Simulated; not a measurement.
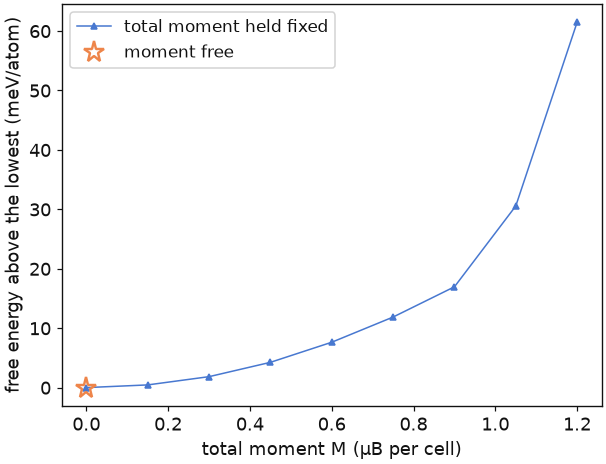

Fixed-spin-moment scan.
System: TlCu₂S₂ (I4/mmm, 5 atoms in the cell).
Method: DFT, PBE, PAW, plane waves, scalar-relativistic; cutoff 420 eV, 5×5×7 k-mesh, Fermi–Dirac smearing of 0.03 eV, collinear spins.

### What does the curve say about the magnetic state?

Among the held moments the energy is lowest at M = 0 μB. The best free run ends at M = 0.0 μB, at or below every held value. Antiparallel orders weren't tried, and these are the states found from these starts; lower ones may exist.

Run times: 11 timed runs behind this (inputs of 5 atoms) took 6.8 to 29 s of wall time each (median 14 s), on 2 threads of Arm Neoverse V2. The hosts were shared with other jobs. The program was a development build.
